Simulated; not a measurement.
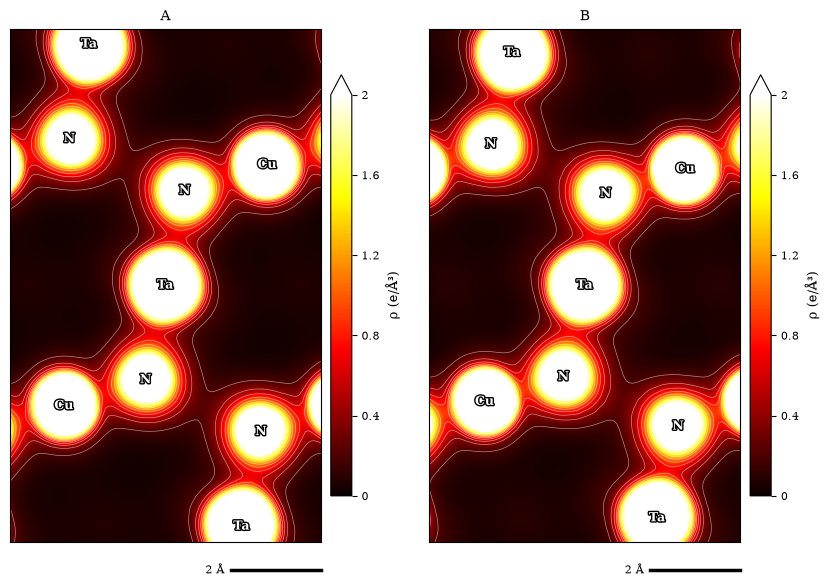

TaCuN2. The valence pseudo-density of two cells that differ in size and shape, on the (101̄) plane of each (indices in the axes of the calculation cell), at one length scale and on one colour scale: A has 13.6 Å³ an atom and B 12.4.

Space group R-3m; computed without spin polarisation.

Level of theory: DFT r2SCAN, scalar-relativistic, plane waves, PAW.

In a PAW calculation such maps are meaningful between the atoms, not at the nuclei.

> What changes from the larger cell to the smaller?

From the larger cell to the smaller, Ta–N goes from 2.15 to 2.10 Å, and the density at its midpoint from 0.68 to 0.76 e/Å³; Cu–N goes from 1.92 to 1.85 Å, and the density at its midpoint from 0.74 to 0.88 e/Å³; the pressure goes from −17 to −0.3 GPa; the Kohn–Sham gap goes from 0.91 eV to 0.74 eV.

Cost: one of the runs behind this, the r2SCAN relaxation (4 atoms in its input), needed 4 min on one thread of Arm Neoverse V1, with a peak memory of 0.74 GiB. The host was shared with other jobs. The program was a development build.
